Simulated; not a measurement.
**A Fermi-surface study of MgAu in space group Pm-3m**

Input

```yaml
crystal:
  lattice:
    - [3.259, 0.0, 0.0]
    - [0.0, 3.259, 0.0]
    - [0.0, 0.0, 3.259]
  atoms:
    - { symbol: Mg, position: [0.5, 0.5, 0.5] }
    - { symbol: Au, position: [0.0, 0.0, 0.0] }
basis:
  ecutwfc: 420
kpoints:
  mp_grid: { grid: [12, 12, 12] }
hamiltonian:
  xc: pbe
scf:
  occupations: { method: gaussian, width: 0.05 }
output:
  forces: true
  eigenvalues: true
  eigenstates:
    nscf_kmesh: { grid: [28, 28, 28] }
    top_band: c12
    de_dk: true
    localisation: true
  stress: true
checkpoint:
  write: ck
  compress: false
  write_wavefunctions: false
  write_every: 100000
magnetization:
  noncollinear: true
  spin_orbit: true
```

Run with:

```sh
dft run input.yaml --threads 1 --pin off --max-ram 3072MiB --backend cpu --events-out ev --progress --plain --runs-dir out
```

Method: DFT PBE, spin-orbit coupling, plane waves, PAW; levels and slopes on a dense k mesh at the converged density. Non-magnetic. With an inversion centre and no moment every band is doubly degenerate; a pair is shown and named once. k mesh for the levels: 28×28×28. The geometry was not relaxed (residual pressure 3 GPa).

## 1. The sheets

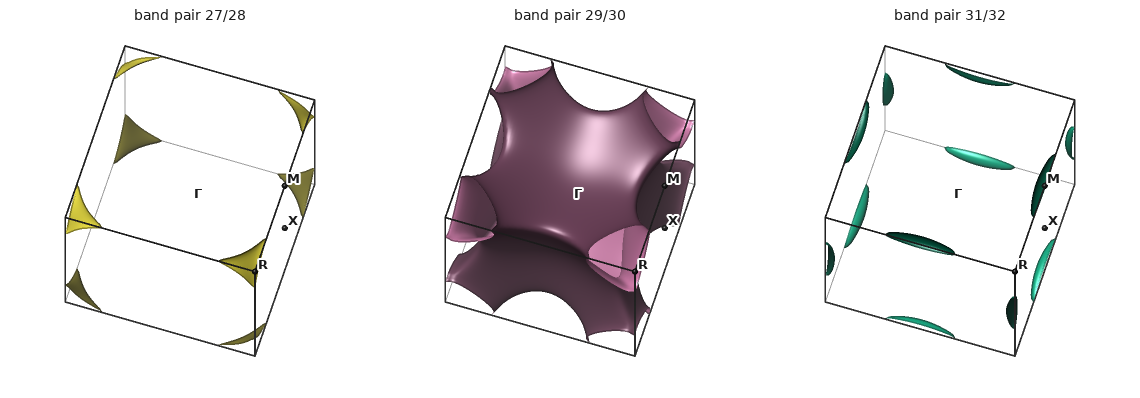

Fermi surface of this crystal. Each panel holds one band. The brighter face of a sheet looks towards empty states.

> Describe the Fermi surface sheet by sheet.

Three doubly degenerate bands cross the Fermi level; this is a three-dimensional metal.

Band pair 27/28: one hole pocket centred at R (0.89 % of the zone).
Band pair 29/30: a multiply connected open sheet, with filled and empty regions both running through the repeated zones in all directions (the band is filled at M and X and empty at Γ and R).
Band pair 31/32: three electron pockets centred at M (each 0.18 % of the zone).
A pocket cut by a face of the zone is counted once with the part on the opposite face.

## 2. Weight on the atoms

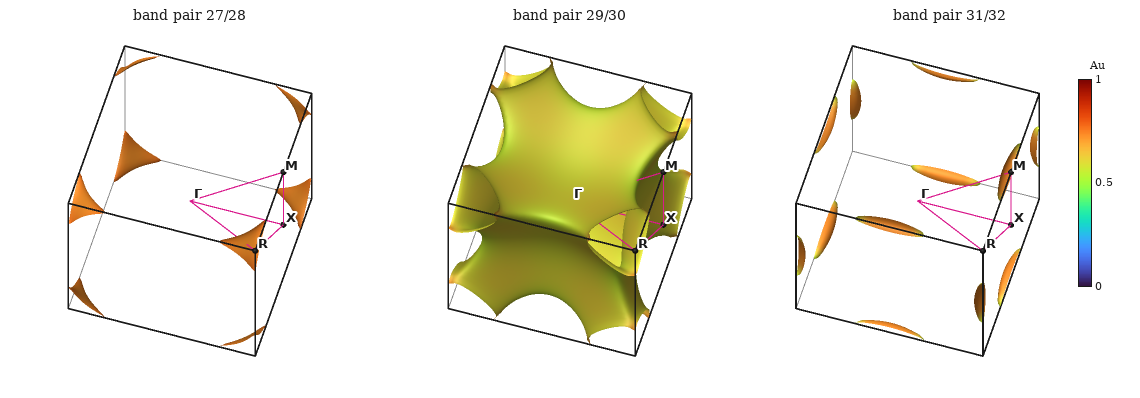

Fermi surface of this crystal, coloured by the weight of the states on Au (Voronoi cells).

> On which elements do the states at the Fermi level lie?

Band pair 27/28: Au (74 %) and Mg (26 %). Band pair 29/30: Au (60 %) and Mg (40 %). Band pair 31/32: Au (70 %) and Mg (30 %).

## 3. Cuts and bands

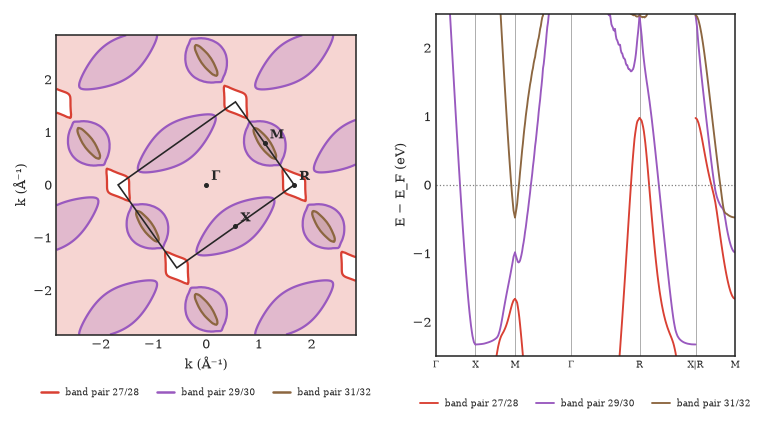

This crystal: cut through the Fermi surface in the plane through Γ, R and M, filled states shaded, and the bands that cross the Fermi level.

> For each band, read its level at the labelled points (eV from the Fermi level).

```tsv
band	Γ	R	M	X
band pair 27/28	below	+0.97	−1.66	below
band pair 29/30	above	+2.47	−0.99	−2.33
band pair 31/32	above	+2.47	−0.47	above
```

Negative values are filled states; "above" and "below" lie outside the plotted window.

## 4. Quantum oscillations

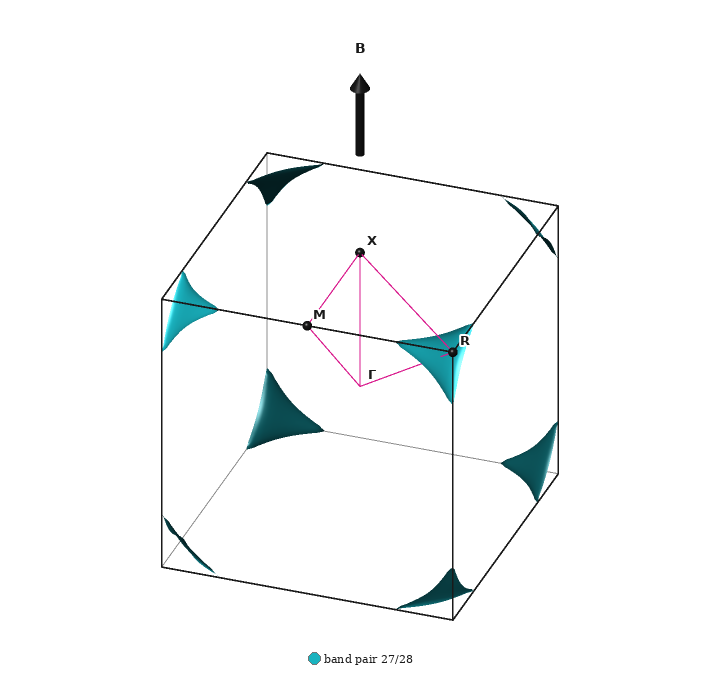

A band of this crystal with a closed pocket at the Fermi level (other bands may have more); the arrow B points along ⟨100⟩. One band is drawn. The brighter face of a sheet looks towards empty states. Conventional cell: a = 3.26 Å, b = 3.26 Å, c = 3.26 Å, α = 90.00°, β = 90.00°, γ = 90.00°.

> Estimate the largest cross-section normal to ⟨100⟩, and the quantum-oscillation frequency for a field along ⟨100⟩, of the pocket of band pair 27/28 at R.

The hole pocket of band pair 27/28 at R: about 0.24 Å⁻², so F = ħA/2πe ≈ 2.5 kT; it holds 0.018 holes per cell.

## 5. Speeds

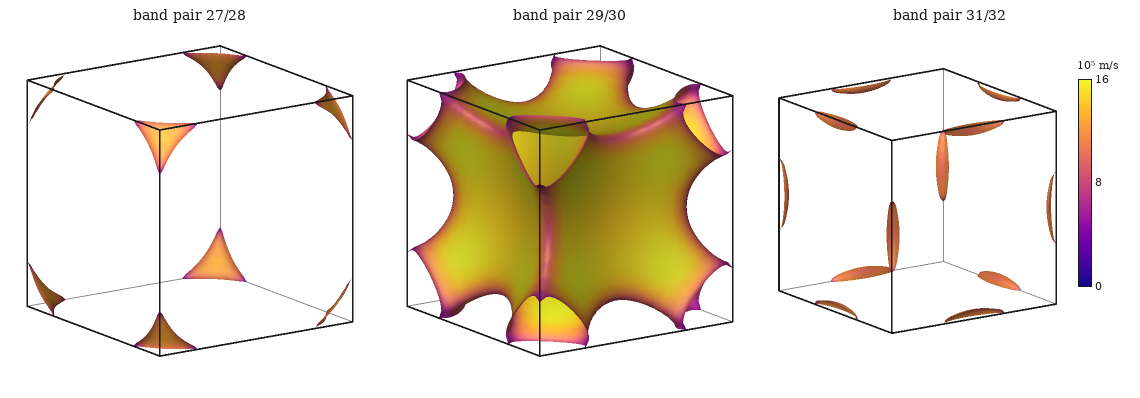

Fermi surface of this crystal, coloured by the Fermi speed.

> How fast are the electrons on each sheet?

Band pair 27/28: 7.3 to 13 × 10⁵ m/s over most of the sheet, 11 × 10⁵ m/s on average over states. Band pair 29/30: 8.0 to 16 × 10⁵ m/s over most of the sheet, 13 × 10⁵ m/s on average over states. Band pair 31/32: 9.9 to 13 × 10⁵ m/s over most of the sheet, 11 × 10⁵ m/s on average over states.

> Which of these bands adds most to the density of states at the Fermi level?

Band pair 29/30, with 0.49 of 0.56 states/eV per cell.

Necks and pockets thinner than about two mesh steps aren't resolved, so separate pockets may in truth be joined.

Cost: 2.7 min on 1 thread of Arm Neoverse V2 (shared host), peak memory 0.98 GiB.
